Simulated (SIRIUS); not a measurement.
**ZrB$_{2}$: 7 runs along one coordinate**

System: ZrB$_{2}$ (P6/mmm, 3 atoms in the cell).
Method: Kohn-Sham DFT of a periodic cell, PBEsol, dojo-sr-pbesol-0.4.1-standard, no spin polarisation (SIRIUS 7.10.0).

The 7 runs differ only in the geometry, by an even scaling of the cell at fixed fractional positions. The structure derives from an entry of the Crystallography Open Database.

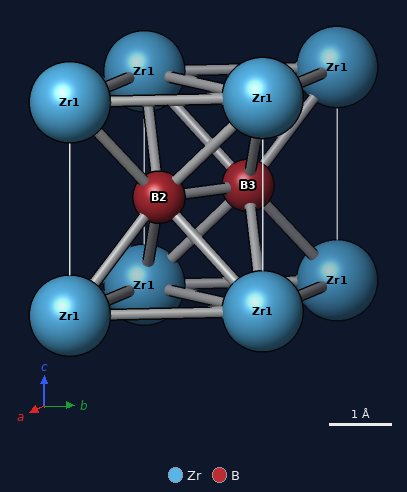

Figure 1. The structure of run 4 (ball-and-stick view of the cell of the calculation, seen slightly off an axis; atoms are numbered from 1 in the order of the input). An atom can appear more than once, as a periodic image.

### Input of run 4
```
{
  "control": {
    "processing_unit": "cpu",
    "verbosity": 2,
    "num_bands_to_print": 16,
    "print_forces": true,
    "print_stress": true
  },
  "parameters": {
    "electronic_structure_method": "pseudopotential",
    "xc_functionals": ["XC_GGA_X_PBE_SOL", "XC_GGA_C_PBE_SOL"],
    "gk_cutoff": 8.8,
    "pw_cutoff": 17.6,
    "ngridk": [10, 10, 8],
    "shiftk": [0, 0, 0],
    "smearing": "fermi_dirac",
    "smearing_width": 0.0018374661,
    "num_bands": 16,
    "num_mag_dims": 0,
    "num_dft_iter": 100,
    "energy_tol": 1e-08,
    "density_tol": 1e-06
  },
  "iterative_solver": {
    "type": "davidson",
    "min_tolerance": 1e-09,
    "tolerance_scale": [0.1, 0.25]
  },
  "mixer": {
    "type": "anderson",
    "beta": 0.7,
    "max_history": 8
  },
  "settings": {
    "tol_ne": 1e-10,
    "pseudo_grid_cutoff": 6.5
  },
  "unit_cell": {
    "lattice_vectors": [
      [5.990431815064, 0.0, 0.0],
      [-2.995215907532, 5.18786613149, 0.0],
      [0.0, 0.0, 6.676402398303]
    ],
    "atom_coordinate_units": "lattice",
    "atom_types": ["Zr", "B"],
    "atom_files": {
      "Zr": "Zr.json",
      "B": "B.json"
    },
    "atoms": {
      "Zr": [
        [0.0, 0.0, 0.0]
      ],
      "B": [
        [0.6666666667, 0.3333333333, 0.5],
        [0.3333333333, 0.6666666667, 0.5]
      ]
    }
  }
}
```

Command:
```bash
upf_to_json Zr.upf
upf_to_json B.upf
OMP_NUM_THREADS=1 sirius.scf --input=sirius.json --output=out.json --task=0
```

Run 5 differs from it as follows:
```diff
-      [5.990431815064, 0.0, 0.0],
-      [-2.995215907532, 5.18786613149, 0.0],
-      [0.0, 0.0, 6.676402398303]
+      [6.030104705104, 0.0, 0.0],
+      [-3.015052352646, 5.222223862181, 0.0],
+      [0.0, 0.0, 6.720618272339]
```

### Results, with one run withheld

```csv
run,volume per atom (Å³),"free energy per atom, from the lowest run given (meV)",pressure (GPa)
1,9.634,17.45,12.73
2,9.839,5.05,6.69
3,10.044,0.00,1.22
4,10.249,1.61,−3.73
5,10.454,?,?
6,10.659,22.36,−12.27
7,10.864,40.41,−15.95
```

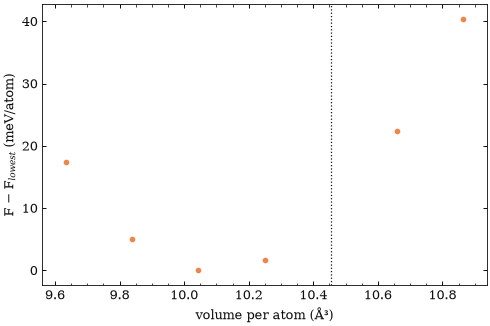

Figure 2. Free energy per atom of the runs given; the dotted line marks run 5.

Fit the runs given and predict run 5.

A cubic polynomial in V^(−2/3) (the Birch–Murnaghan form), fitted to the 6 runs given, misses them by under 0.01 meV per atom. With x = V^(−2/3) − 0.21262 Å⁻², it reads F = 0.65368 − 1145.8 x + 3.8681e+05 x² − 1.0047e+05 x³ (meV per atom). At run 5 it gives 9.25 meV per atom, and the run itself gives 9.25. The slope of the fit gives a pressure −dF/dV of −8.18 GPa there, and the run prints −8.21 GPa. The fit has its minimum at 10.094 Å³ per atom, where V d²F/dV² gives 250 GPa. Cell shape and fractional positions are held, so this is the stiffness under even scaling; the relaxed bulk modulus wasn't computed.

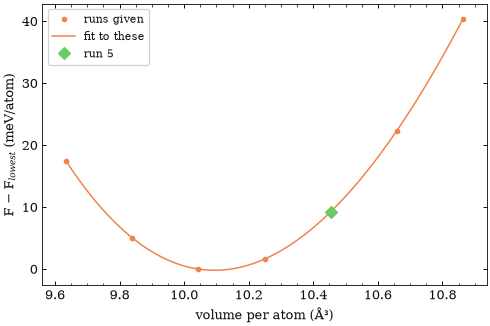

Figure 3. The fit and the withheld run.

### Some lines of the output (run 5)
```
[...]
[find] Total energy                   :     -56.58811761 (Ha),    -113.17623522 (Ry)
[find] Free energy (E-TS)             :     -56.58822309 (Ha),    -113.17644617 (Ry)
[find] Efermi                         :       0.56439514
[find] Total energy                   :     -56.58811770 (Ha),    -113.17623539 (Ry)
[find] Free energy (E-TS)             :     -56.58822318 (Ha),    -113.17644636 (Ry)
[find] Efermi                         :       0.56439094
[find] Total energy                   :     -56.58811771 (Ha),    -113.17623543 (Ry)
[find] Free energy (E-TS)             :     -56.58822321 (Ha),    -113.17644642 (Ry)
[find] Efermi                         :       0.56438762
[find] Total energy                   :     -56.58811772 (Ha),    -113.17623544 (Ry)
[find] Free energy (E-TS)             :     -56.58822322 (Ha),    -113.17644643 (Ry)
[find] Efermi                         :       0.56438783
[find] Free energy (E-TS)             :     -56.58822322 (Ha),    -113.17644644 (Ry)
[find] Efermi                         :       0.56438722
```

Time and hardware: 7 timed runs behind this (PBEsol single point; inputs of 3 atoms) took 43 to 55 s of wall time each (median 45 s), on one thread of Arm Neoverse V2. The hosts were shared, so the times are rough.
